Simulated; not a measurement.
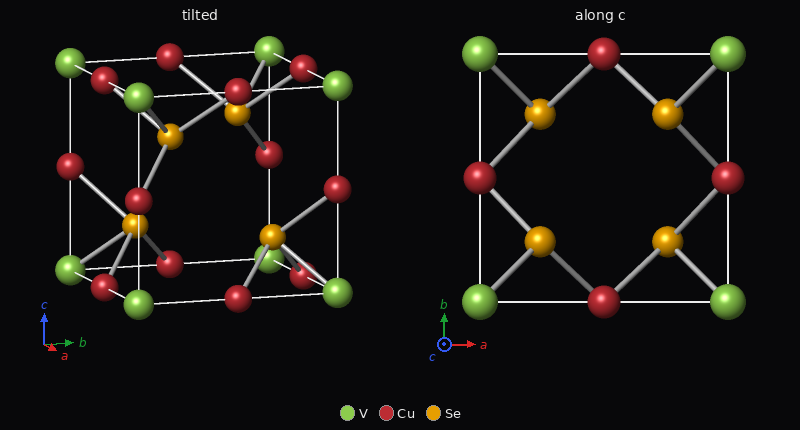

A ball-and-stick rendering, viewed slightly off an axis and along the c axis. Atoms at the boundary of the conventional unit cell (the box) are drawn once for each face, edge or corner they touch.

VCu$_{3}$Se$_{4}$, space group P-43m (No. 215), a = 5.581 Å, b = 5.581 Å, c = 5.581 Å, α = 90.00°, β = 90.00°, γ = 90.00°. The cell started as a structure listed in the Materials Project. Earlier steps of the study, as a rule a relaxation of our own, may have changed the cell and positions, so they can lie some per cent off the listed ones. It went into a calculation with the program.

This one geometry was computed with an electronic-structure code (DFT, plane waves, PAW) at five levels of theory: PBE, HSE06, r2SCAN, PBE with spin-orbit coupling and PBE0. It was relaxed beforehand with r2SCAN.

Q: Which level gives the highest pressure at this volume, and what does that say about its equilibrium volume?

A: Highest: PBE (2.1 GPa) and PBE with spin-orbit coupling (2.1 GPa), which points to the largest equilibrium volume. Lowest, with the smallest volume: HSE06 (0.5 GPa), r2SCAN (0.0 GPa) and PBE0 (0.3 GPa). Levels within 0.5 GPa of each other can't be told apart.

Q: How does the band gap change with the level of theory?

A: PBE with spin-orbit coupling: a gap of 0.82 eV, indirect; PBE: a gap of 0.84 eV, indirect; r2SCAN: a gap of 0.99 eV, indirect; HSE06: a gap of 1.73 eV, indirect; PBE0: a gap of 2.44 eV, indirect.

Q: Collect the results in a table.

A:
| level | cutoff (eV) | k-mesh of the run's cell | gap (eV) | pressure (GPa) |
| --- | --- | --- | --- | --- |
| PBE | 420 | 6×6×6 | 0.84 | 2.1 |
| HSE06 | 420 | 4×4×4 | 1.73 | 0.5 |
| r2SCAN | 500 | 6×6×6 | 0.99 | 0.0 |
| PBE with spin-orbit coupling | 420 | 6×6×6 | 0.82 | 2.1 |
| PBE0 | 420 | 4×4×4 | 2.44 | 0.3 |

Gaps are taken on the k-mesh or band path of each run.

Time and hardware: 5 timed runs behind this (inputs of 8 atoms) took 23 s to 4 min of wall time each (median 2.1 min), on 4 threads of Arm Neoverse V1. Of these: PBE band structure, 23 s; r2SCAN single point, 25 s; HSE06 single point, 4 min; PBE0 single point, 4 min. Launch command: `dft run input.yaml --threads 4 --pin off --max-ram 5529MiB --backend cpu --events-out ev --progress --plain --runs-dir out`. Each time covers all that its run computed. The hosts were shared with other jobs. The program was a development build.
